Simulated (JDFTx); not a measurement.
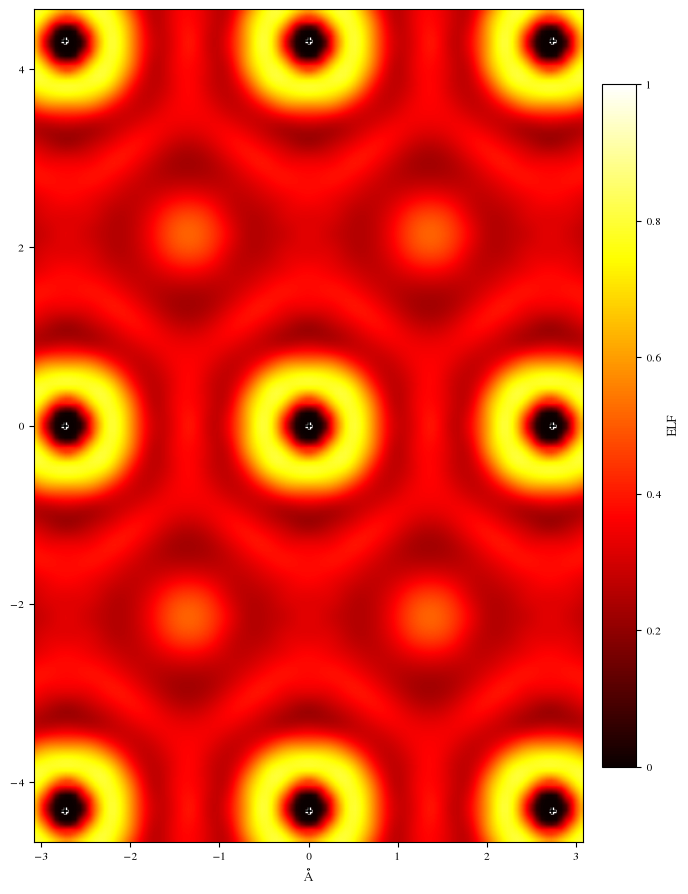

The ELF on a plane through atoms (crosses mark nuclei in the plane).

These are results of Kohn-Sham DFT of a periodic cell, r2SCAN, SG15-PBE-1.2 in JDFTx, not measurements.

Candidates:
A. Mo, a = 3.15 Å, b = 3.15 Å, c = 3.15 Å, α = 90.00°, β = 90.00°, γ = 90.00°. Space group Im-3m; a cell that goes back to a database of computed crystals (as listed there, or changed since), not necessarily the ambient phase.
B. Os, a = 2.73 Å, b = 2.73 Å, c = 4.32 Å, α = 90.00°, β = 90.00°, γ = 120.00°. Space group P6₃/mmc; computed pressure about 2 GPa in this cell.

Which candidate gave the map?

Answer. Candidate B: Os on the (010) plane of the conventional cell, which holds Os. Os–Os (2.73 Å): the ELF is about 0.40 at the midpoint.

Two timed runs behind this (r2SCAN equation of state) took 1.8 min of wall time each, on one thread of Arm Neoverse V1 or Arm Neoverse V2. Launch command of the longer: `jdftx -c 1 -i Os.in -o Os.out`. The hosts were shared, so the times are rough.
